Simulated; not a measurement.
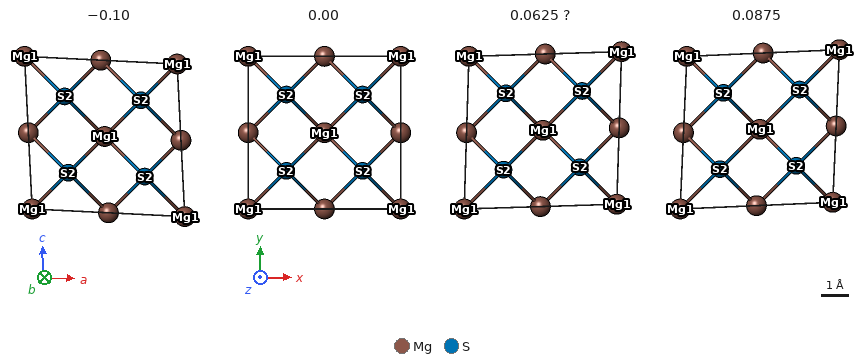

Energy scan for solid MgS (F-43m), in which the cell is strained in shear in the xy plane, with the atoms kept at their fractional coordinates. x, y and z are the Cartesian axes of the input. Style: ball-and-stick. Shown: the conventional cell (4 times the calculation's cell), along the b axis. Lengths and directions refer to the drawn axes.

The calculation used an electronic-structure code, DFT LDA, scalar-relativistic, plane waves, PAW. Set-up: plane-wave cutoff 420 eV; k-point mesh 8 × 8 × 8; occupations gaussian; smearing width 0.05 eV; no spin polarisation. Energies (free energies at the smearing named) are counted from the cell as listed in its source, which wasn't relaxed.

| engineering shear strain | ΔE (meV/atom) |
| --- | --- |
| −0.1000 | 34.6 |
| −0.0500 | 8.6 |
| 0.0000 | 0.0 |
| 0.0250 | 2.1 |
| 0.0625 | ? |
| 0.0750 | 19.4 |
| 0.0875 | 26.4 |

Estimate the missing energy from the other rows, and compare with the calculation.

A straight line between the two neighbours gives 15.1 meV/atom. A cubic through the four nearest rows (0.0000, 0.0250, 0.0750, 0.0875) gives, with Lagrange weights, (−0.0714)(0.0) + (0.2500)(2.1) + (1.2500)(19.4) + (−0.4286)(26.4) = 13.5 meV/atom. The calculation gives 13.4 meV/atom, so the cubic is 0.1 meV/atom too high and the straight line 1.7 meV/atom too high, as the curve bends upwards here.

The whole profile:

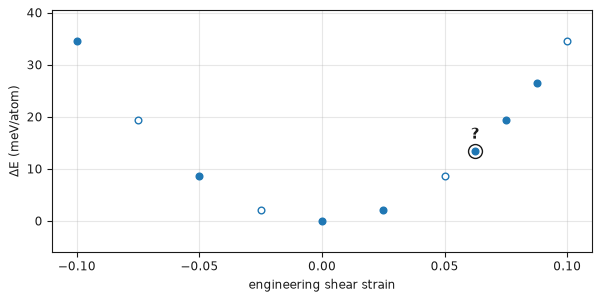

Time and hardware: 7 of the runs behind this (LDA single point; inputs of 2 atoms) took 2.5 to 7.5 s of wall time each (median 7.4 s), on one thread of Arm Neoverse N1. Launch command: `dft run input.yaml --threads 1 --pin off --max-ram 1228MiB --backend cpu --events-out ev --progress --plain --runs-dir out`. The hosts were shared, so the times are rough. The program was a development build.
